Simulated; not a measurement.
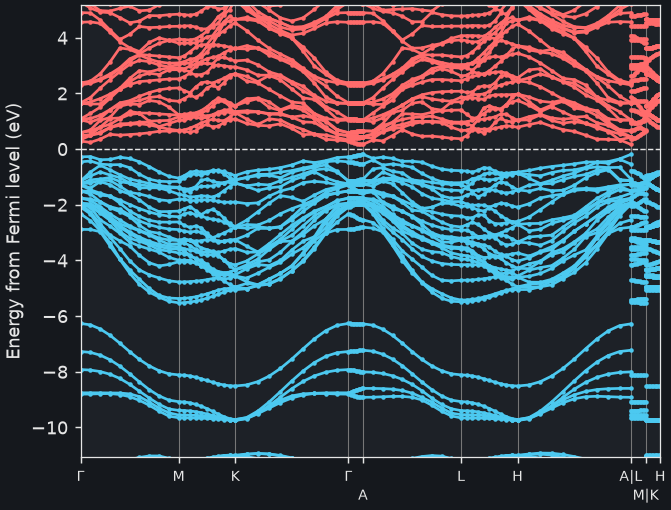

Band structure. Energies are counted from the Fermi level.

Which of these calculations gave it?
A. YIr₂Si₂, space group I4/mmm, 5 atoms in the primitive cell (a = 4.050 Å, c = 9.905 Å (tetragonal axes)); PBEsol
B. GeSb₄Te₇, space group P-3m1 (No. 164), 12 atoms in the cell (a = 4.289 Å, c = 24.638 Å (hexagonal axes)); LDA
C. rocksalt InP, space group Fm-3m (No. 225), 2 atoms in the primitive cell (cubic a = 5.538 Å); BLYP

Answer. B. A semiconductor. The gap along this path is 0.36 eV and direct: both edges lie at A. At Γ the top valence band lies only 0.09 eV lower. The top valence level at A is a single band, not degenerate (spin aside). The top valence band spans 0.9 eV and the lowest conduction band 0.9 eV. A hexagonal (primitive) lattice: the path Γ–M–K–Γ–A–L–H–A|L–M|K–H runs through the special points of its Brillouin zone.

Level of theory: LDA, built-in PAW, no spin polarisation, no spin-orbit coupling, 7×7×2 k mesh, 420 eV cutoff.

Spin-orbit coupling is left out, which matters for Te, Sb and Ge. The PAW data sets were made with another functional. LDA, GGA and most meta-GGA functionals understate gaps. The cell is a database's computed one.

Timing: 3 timed runs behind this (inputs of 2 to 12 atoms) took 1.7 s to 2.2 min of wall time each, on 2 to 4 threads of various Arm Neoverse processors. For example: BLYP band structure (2 atoms), 1.7 s on 2 threads; LDA band structure (12 atoms), 2.2 min on 4 threads. The times give a sense of scale, and aren't a controlled comparison. The hosts were shared, so the times are rough. The program was a development build.
